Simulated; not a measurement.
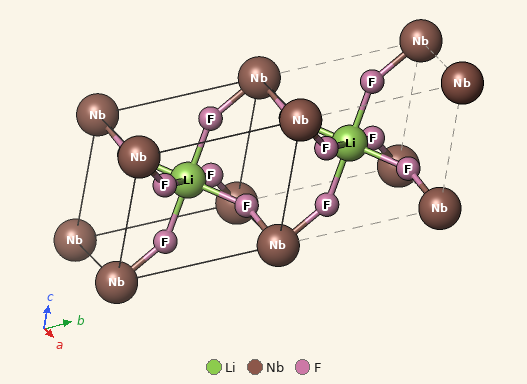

Figure: ball-and-stick view slightly off an axis. One simulation cell is drawn solid; the view covers 1×2×1 cells.

The run was set up as follows:
```yaml
crystal:
  lattice:
    - [2.6036651804, 1.5032267928, 4.5367537685]
    - [-2.6036651804, 1.5032267928, 4.5367537685]
    - [0.0, -3.0064535856, 4.5367537685]
  atoms:
    - { symbol: Li, position: [0.5, 0.5, 0.5] }
    - { symbol: Nb, position: [0.0, 0.0, 0.0] }
    - { symbol: F, position: [0.1416910336, 0.7565905678, 0.3442421555] }
    - { symbol: F, position: [0.3442421555, 0.1416910336, 0.7565905678] }
    - { symbol: F, position: [0.7565905678, 0.3442421555, 0.1416910336] }
    - { symbol: F, position: [0.8583089664, 0.2434094322, 0.6557578445] }
    - { symbol: F, position: [0.6557578445, 0.8583089664, 0.2434094322] }
    - { symbol: F, position: [0.2434094322, 0.6557578445, 0.8583089664] }
kpoints:
  mp_grid: { grid: [6, 6, 6] }
  band_path:
    path:
      - [0.0, 0.0, 0.0]
      - [-0.5, -0.5, -0.5]
      - [-0.5, -0.2398592944, -0.7601407056]
      - [-0.2398592944, 0.2398592944, -0.5]
      - [0.0, 0.0, -0.5]
      - [0.0, 0.3699296472, -0.3699296472]
      - [-0.3699296472, 0.0, -0.6300703528]
      - [-0.5, 0.0, -0.5]
    npoints: 1
hamiltonian:
  xc: r2scan
scf:
  occupations: { method: fixed }
  n_extra_bands: 6
output:
  forces: true
  stress: true
  eigenvalues: true
```
Run as:
```sh
dft run input.yaml --threads 4 --pin off --max-ram 5529MiB --backend cpu --events-out ev --progress --plain --runs-dir out
```

Level of theory and settings: DFT, r2SCAN, plane waves, PAW, a 500 eV plane-wave basis, a 6×6×6 k-point grid, no spin polarisation.

Question: What is the band gap, if any?

Answer: An insulator at this level, with a gap of 6.13 eV, indirect; the smallest direct gap is 6.18 eV.

Question: Under what pressure is the structure?

Answer: The computed pressure is 0.0 GPa, close to zero.

The cell started as a structure listed in the Materials Project. Earlier steps of the study, as a rule a relaxation of our own, may have changed the cell and positions, so they can lie some per cent off the listed ones. The program was used for an electronic-structure calculation on it.

Run time: the r2SCAN single point behind this (8 atoms in its input) needed 7.6 s of wall time on 4 threads of Arm Neoverse V1, with a peak memory of 0.74 GiB. The host was shared, and the program was a development build.
